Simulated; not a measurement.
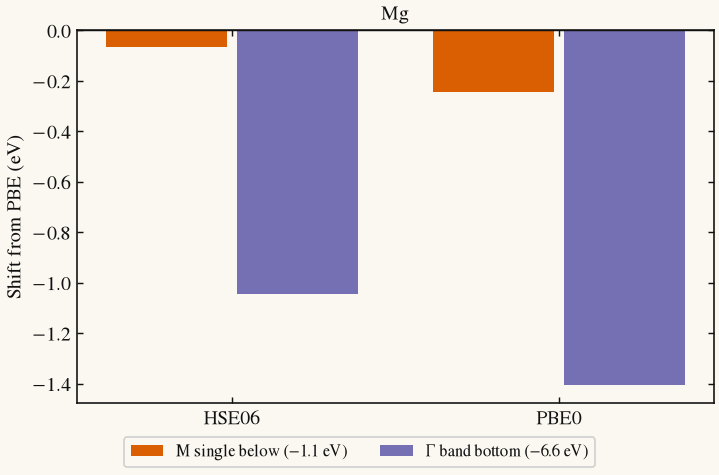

Levels near the Fermi level of Mg, space group P6/mmm (No. 191), 1 atom in the cell (a = 3.050 Å, c = 3.045 Å (hexagonal axes)), a metal, by three methods on one cell, as shifts from PBE. Each level is counted from the Fermi level of its run and named by k point, degeneracy (spin aside) and side; the legend gives its PBE energy; the band bottom is the lowest valence level above the core-like shells.

Question: Which method departs most from PBE, and how?

Answer: PBE0: it moves M single below by −0.24 eV and Γ band bottom by −1.41 eV. Exact exchange pushes filled levels down from the Fermi level and so widens the occupied bands.

Question: How does the occupied bandwidth compare?

Answer: The Fermi level lies 6.60 eV (PBE), 7.65 eV (HSE06) and 8.01 eV (PBE0) above the band bottom.

```csv
method,M single below (eV),Γ band bottom (eV)
PBE,−1.12,−6.60
HSE06,−1.18,−7.65
PBE0,−1.36,−8.01
```

Settings. PBE: built-in PAW, 10×10×9 k mesh, 420 eV cutoff, Fermi-Dirac smearing of 0.05 eV. HSE06: built-in PAW, 6×6×5 k mesh in the self-consistent step, 420 eV cutoff, Fermi-Dirac smearing of 0.05 eV. PBE0: built-in PAW, 6×6×5 k mesh in the self-consistent step, 420 eV cutoff, Fermi-Dirac smearing of 0.05 eV. No run carries moments or holds spin-orbit coupling.

This isn't the form of Mg at room conditions, which is hcp. HSE06 and PBE0: the k mesh is coarse, so the values aren't converged, least of all with exact exchange. HSE06 and PBE0: the PAW data sets were made with another functional. PBE0: unscreened exact exchange wrongly thins out the states at the Fermi level of a metal. The meshes or smearings differ, which moves the Fermi levels.

Run times: 3 timed runs behind this needed 0.52 to 4.5 s of wall time each, on 2 threads of Arm Neoverse V1 or Arm Neoverse V2. Among them: PBE single point, 0.52 s. Launch command of the longest: `dft run input.yaml --threads 2 --pin off --max-ram 5632MiB --backend cpu --events-out ev --progress --plain --runs-dir out`. The hosts were shared with other jobs. The program was a development build.
